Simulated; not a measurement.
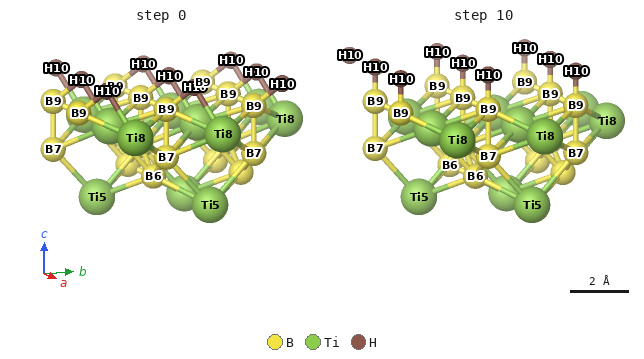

The structure of a slab of composition Ti$_{3}$B$_{6}$H (cut from the P6/mmm phase) before (left) and after (right) a constrained relaxation, at one scale.

A ball-and-stick model of the atoms within 5.0 Å of the atom that moves most (axes of the 3 × 2 repeat of the cell, outlined in the plane, without the vacuum), seen slightly off an axis.

Case: H put at a bridge Ti-B site. The slab is the (1 0 0) face of TiB2 with H on it. 4 atoms are held fixed.

Method: DFT PBEsol, scalar-relativistic, plane waves, PAW. (plane-wave cutoff 420 eV; k-point mesh 10 × 9 × 1; occupations gaussian; smearing width 0.1 eV; no spin polarisation; dipole correction; atoms relaxed in a fixed cell; force threshold 0.03 eV/Å; at most 70 steps)

Describe what moved and what it gained.

Over 8 accepted moves (10 points after the start) the energy falls by 0.536 eV per cell of the calculation. Largest force component left free by the constraints: 1.3 eV/Å at the start, 0.001 eV/Å at the end. 2 steps only repeated the SCF at the same geometry. The largest move is that of H10, 1.16 Å at 72° to the normal (+c side). By element the largest moves are H 1.16 Å, Ti 0.08 Å, B 0.03 Å. The cell doesn't change. Among the contacts that change: Ti8–H10 1.918 → 2.980 Å, B9–H10 1.382 → 1.204 Å, Ti5–Ti8 3.083 → 3.014 Å, B6–Ti8 2.415 → 2.363 Å. Near contacts open: Ti8–H10 (1.92 → 2.98 Å). Among the angles between lasting bonds that change: Ti8–B9–H10 55.9° → 110.4°, B7–B9–H10 127.4° → 180.0°, Ti8–B9–H10 161.0° → 110.3°.

Limits of the set-up: the periodic images lie only 3.0 Å apart, so the values are limited by the cell's size.

Time and hardware: the PBEsol relaxation behind this (10 atoms in its input) took 8.2 min of wall time on one thread (processor not recorded). Launch command: `dft run input.yaml --threads 1 --pin off --max-ram 3072MiB --backend cpu --events-out ev --progress --plain --runs-dir out`. The program was a development build.
